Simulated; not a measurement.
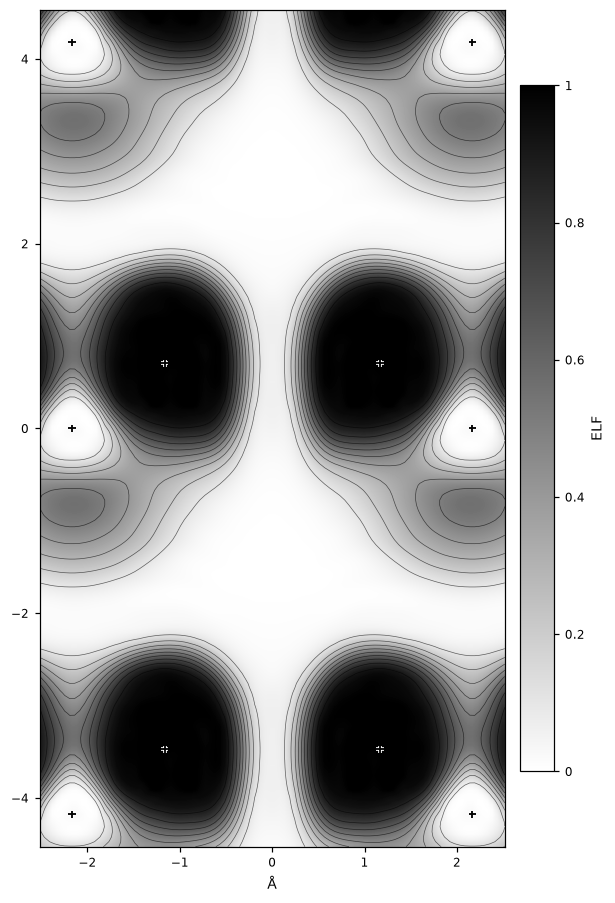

The ELF on a plane through atoms (crosses mark nuclei in the plane).

Computed with an electronic-structure code, DFT PBE, scalar-relativistic, plane waves, PAW.

Candidates:
A. WO2, a = 5.00 Å, b = 5.00 Å, c = 2.70 Å, α = 90.00°, β = 90.00°, γ = 90.00°. Space group P4₂/mnm.
B. RbBH4, a = 4.33 Å, b = 4.33 Å, c = 4.18 Å, α = 90.00°, β = 90.00°, γ = 90.09°. Space group C222; changed on purpose from its base cell (volume × 0.94, shape and atoms relaxed).
C. Ga3Pt5, a = 7.56 Å, b = 8.09 Å, c = 4.00 Å, α = 90.00°, β = 90.00°, γ = 90.00°. Space group Cmmm; computed without spin polarisation.

**Which system is this?**

Candidate B: RbBH4 on the (010) plane of the standardised cell, which holds B and H. B–H (1.22 Å): the ELF climbs to about 1 towards the hydrogen, as it does in any bond to H: a covalent bond by its length.

Cost: 3 timed runs behind this (inputs of 6 to 8 atoms) took 22 s to 2.2 min of wall time each, on 1 to 2 threads of Arm Neoverse V1 or Arm Neoverse V2. The hosts were shared, and the program was a development build.
